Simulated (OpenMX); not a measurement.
## A series of single points on SiO2

System: SiO2 (P4₁2₁2, 12 atoms in the cell).
Method: Kohn-Sham DFT of a periodic cell, LDA, OpenMX 2013 LDA set, no spin polarisation (OpenMX 3.8.5).

The 7 runs differ only in the geometry, by an even scaling of the cell at fixed fractional positions. The structure derives from an entry of the Crystallography Open Database.

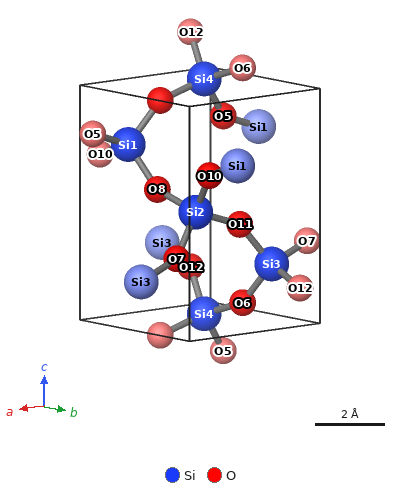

Figure 1. The structure of run 4 (ball-and-stick view of the cell of the calculation, seen at an oblique angle; neighbours outside the cell are drawn fainter; atoms are numbered from 1 in the order of the input). An atom can appear more than once, as a periodic image.

### Input of run 4
```
System.CurrrentDirectory             ./
System.Name                          SiO2
DATA.PATH                            ./DFT_DATA13
level.of.stdout                      1
level.of.fileout                     0
Species.Number                       2
<Definition.of.Atomic.Species
  Si  Si7.0-s2p2d1           Si_CA13
  O   O6.0-s2p2d1            O_CA13
Definition.of.Atomic.Species>

Atoms.Number                         12
Atoms.SpeciesAndCoordinates.Unit     FRAC
<Atoms.SpeciesAndCoordinates
    1  Si    0.7989700000    0.2010300000    0.7500000000   2.000  2.000
    2  Si    0.7010300000    0.7010300000    0.5000000000   2.000  2.000
    3  Si    0.2010300000    0.7989700000    0.2500000000   2.000  2.000
    4  Si    0.2989700000    0.2989700000    0.0000000000   2.000  2.000
    5  O     0.1034700000    0.2398900000    0.8218700000   3.000  3.000
    6  O     0.2601100000    0.6034700000    0.0718700000   3.000  3.000
    7  O     0.8965300000    0.7601100000    0.3218700000   3.000  3.000
    8  O     0.7398900000    0.3965300000    0.5718700000   3.000  3.000
    9  O     0.6034700000    0.2601100000    0.9281300000   3.000  3.000
   10  O     0.7601100000    0.8965300000    0.6781300000   3.000  3.000
   11  O     0.3965300000    0.7398900000    0.4281300000   3.000  3.000
   12  O     0.2398900000    0.1034700000    0.1781300000   3.000  3.000
Atoms.SpeciesAndCoordinates>

Atoms.UnitVectors.Unit               Ang
<Atoms.UnitVectors
     4.9820000000    0.0000000000    0.0000000000
     0.0000000000    4.9820000000    0.0000000000
     0.0000000000    0.0000000000    6.9630000000
Atoms.UnitVectors>

scf.XcType                           LDA
scf.SpinPolarization                 off
scf.ElectronicTemperature            580.226
scf.energycutoff                     400.0
scf.maxIter                          100
scf.EigenvalueSolver                 band
scf.Kgrid                            7 7 5
scf.Mixing.Type                      rmm-diisk
scf.Init.Mixing.Weight               0.05
scf.Min.Mixing.Weight                0.001
scf.Max.Mixing.Weight                0.3
scf.Mixing.History                   25
scf.Mixing.StartPulay                8
scf.criterion                        1.0e-8
scf.stress.tensor                    on
MD.Type                              nomd
Band.dispersion                      on
Band.Nkpath                          9
<Band.kpath
    7   0.000000  0.000000  0.000000    0.000000  0.500000  0.000000  G X
    7   0.000000  0.500000  0.000000    0.500000  0.500000  0.000000  X M
    9   0.500000  0.500000  0.000000    0.000000  0.000000  0.000000  M G
    5   0.000000  0.000000  0.000000    0.000000  0.000000  0.500000  G Z
    7   0.000000  0.000000  0.500000    0.000000  0.500000  0.500000  Z R
    7   0.000000  0.500000  0.500000    0.500000  0.500000  0.500000  R A
    9   0.500000  0.500000  0.500000    0.000000  0.000000  0.500000  A Z
    5   0.000000  0.500000  0.000000    0.000000  0.500000  0.500000  X R
    5   0.500000  0.500000  0.000000    0.500000  0.500000  0.500000  M A
Band.kpath>
```

Command:
```bash
openmx SiO2.dat -nt 1 > SiO2.std
```

Run 5 has the same physical settings and fractional positions; its lattice vectors (Å) are:
```
   5.014994    0.000000    0.000000
   0.000000    5.014994    0.000000
   0.000000    0.000000    7.009114
```

### Results, with one run withheld

```tsv
run	volume per atom (Å³)	free energy per atom, from the lowest run given (meV)	gap on the mesh (eV)
1	13.538	53.47	6.38
2	13.826	28.39	6.26
3	14.114	11.21	6.14
4	14.402	1.20	6.02
5	14.690	?	?
6	14.978	0.00	5.75
7	15.266	7.67	5.60
```

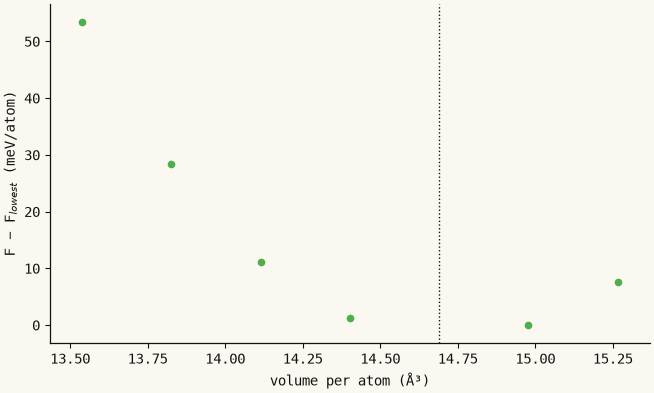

Figure 2. Free energy per atom of the runs given; the dotted line marks run 5.

Fit the runs given and predict run 5.

A cubic polynomial in V^(−2/3) (the Birch–Murnaghan form), fitted to the 6 runs given, misses them by under 0.01 meV per atom. With x = V^(−2/3) − 0.16948 Å⁻², it reads F = 2.9955 + 3634.3 x + 6.1664e+05 x² + 25160 x³ (meV per atom). At run 5 it gives −2.34 meV per atom, and the run itself gives −2.34. The fit has its minimum at 14.715 Å³ per atom, where V d²F/dV² gives 165 GPa. Cell shape and fractional positions are held, so this is the stiffness under even scaling; the relaxed bulk modulus wasn't computed. The gap on the mesh goes, without turning, from 6.38 eV in run 1 to 5.60 eV in run 7; run 5 has 5.88 eV. These are gaps of this functional on this mesh, which can miss the band edges; they aren't the measured gap.

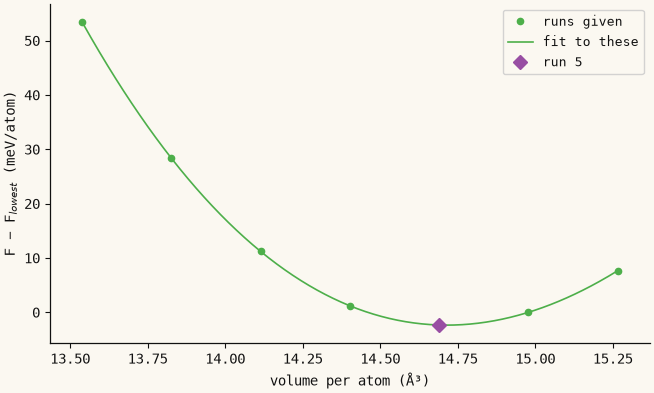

Figure 3. The fit and the withheld run.

### Some lines of the output (run 5)
```
[...]
  Cell_Volume =   1189.598808858080 (Bohr^3)
        Total energy (Hartree) at MD = 1
   kloop=0
   kloop=1
   kloop=122
```

Notes: With a small basis of atomic orbitals these values can differ much from converged plane-wave results.

Wall time of the runs with 12 atoms in the input: LDA single point (6 runs), 4.5 to 5.1 min each; LDA band structure, 5.5 min. They ran on one thread of Intel Xeon 6975P-C (Granite Rapids). Each time covers all that its run computed. The hosts were shared, so the times are rough.
